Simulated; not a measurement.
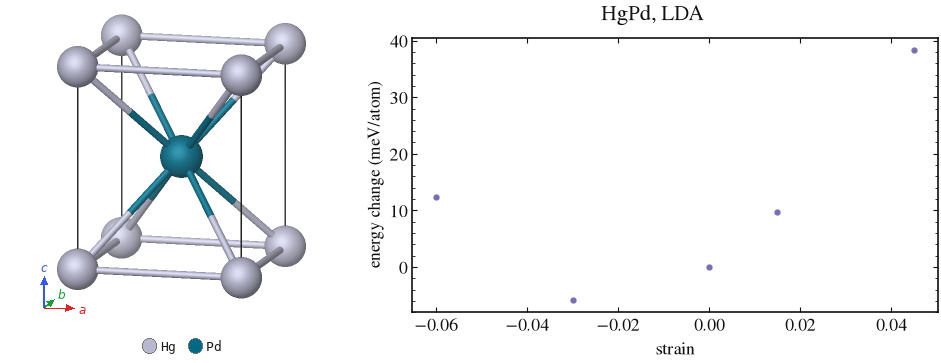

The plot gives the computed energy change against strain for HgPd, space group P4/mmm (No. 123). The cell is drawn beside the plot.

Structure:
```xyz
2
Lattice="3.0300 0.0000 0.0000 0.0000 3.0300 0.0000 0.0000 0.0000 3.6920" Properties=species:S:1:pos:R:3 pbc="T T T"
Hg    0.0000    0.0000    0.0000
Pd    1.5150    1.5150    1.8460
```

Calculation: homogeneous strain of a crystal along one Voigt pattern with engineering shear, fractional coordinates fixed, by plane-wave density functional theory with PAW datasets, free energies less that of the undisturbed cell, pressure positive in compression; scalar-relativistic. Level: LDA, no spin polarisation.

- wave cutoff: 420 eV
- k mesh: 16×16×14
- occupations: Gaussian
- smearing width: 0.15 eV
- k shift: (0, 0, 0) (mesh steps)
- start: as given
- strain pattern: (0, 1, 0, 0, 0, 0) (xx yy zz yz xz xy with engineering shear)

From this curve and the settings, what does the calculation give for the tensile stress summed over the strain pattern and pressure at the same points?

The tensile stress summed over the strain pattern rises from −10.3 GPa at strain −0.060 to 10.6 GPa at 0.045, and changes sign near −0.023. The pressure falls from 6.0 GPa at strain −0.060 to −9.9 GPa at 0.045, and changes sign near −0.030.

| strain | tensile stress summed over the strain pattern (GPa) | pressure (GPa) |
| --- | --- | --- |
| −0.060 | −10.3 | 6.0 |
| −0.030 | −1.5 | 0.1 |
| 0.000 | 4.8 | −4.6 |
| 0.015 | 7.2 | −6.6 |
| 0.045 | 10.6 | −9.9 |

Caveats: reference crystal is not relaxed.

Time and hardware: 5 of the runs behind this (LDA single point; inputs of 2 atoms) needed 23 to 41 s of wall time each (median 37 s), on one thread of Arm Neoverse N1. Launch command: `dft run input.yaml --threads 1 --pin off --max-ram 1228MiB --backend cpu --events-out ev --progress --plain --runs-dir out`. The hosts were shared, and the program was a development build.
